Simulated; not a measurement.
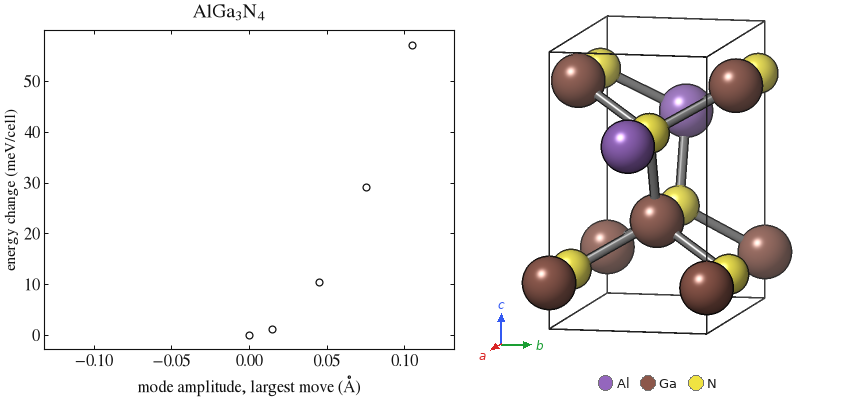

The plot gives the computed energy change against mode amplitude for AlGa₃N₄, space group Pm (No. 6). The cell is drawn beside the plot.

Starting cell:
```xyz
8
Lattice="5.1424 0.0000 0.0001 0.0000 3.1650 0.0000 -0.0036 0.0000 5.4785" Properties=species:S:1:pos:R:3 pbc="T T T"
Al    0.0007    1.5825    3.6561
Ga    2.5654    1.5825    1.8349
Ga    2.5632    0.0000    4.5557
Ga    5.1410    0.0000    0.9105
N     0.6142    1.5825    1.8632
N     0.6020    0.0000    4.5273
N     3.1899    0.0000    0.9107
N     3.2436    1.5825    3.6559
```

Displacement pattern for amplitude 1 (x, y, z for each atom, in the order of the cell):
```tsv
atom	x	y	z
Al1	0.00	0.09	0.00
Ga2	0.00	-0.11	0.00
Ga3	0.00	1.00	0.00
Ga4	0.00	-0.93	0.00
N5	0.00	-0.76	0.00
N6	0.00	0.09	0.00
N7	0.00	-0.09	0.00
N8	0.00	0.81	0.00
```

How it was computed, with an electronic-structure code: a normal mode of the cell frozen into a crystal at growing amplitude, by plane-wave density functional theory with PAW datasets, free energies less that of the undisturbed cell; scalar-relativistic. Level: PBEsol, no spin polarisation.

- wave cutoff: 420 eV
- k mesh: 6×8×6
- occupations: Gaussian
- smearing width: 0.05 eV
- k shift: (0, 0, 0) (mesh steps)
- start: relaxed

The points at mode amplitude −0.09, −0.03, 0.06 and 0.12 follow from computed ones by symmetry.

The points at mode amplitude −0.120 Å, −0.090 Å, −0.060 Å, −0.030 Å, 0.030 Å, 0.060 Å, 0.090 Å and 0.120 Å are left out of the plot. What values does the calculation give there?

```tsv
mode amplitude, largest move (Å)	energy change (meV/cell)
-0.120	74.6
-0.090	41.9
-0.060	18.6
-0.030	4.6
0.030	4.6
0.060	18.6
0.090	41.9
0.120	74.6
```

Run times: 9 of the runs behind this (PBEsol single point; inputs of 8 atoms) took 17 to 49 s of wall time each (median 18 s), on 2 threads of AMD EPYC 7R43 (Zen 3) or Intel Xeon at 2.5 GHz (Skylake/Cascade Lake). Launch command: `dft run input.yaml --threads 2 --pin off --max-ram 5120MiB --backend cpu --events-out ev --progress --plain --runs-dir out`. The hosts were shared with other jobs. The program was a development build.
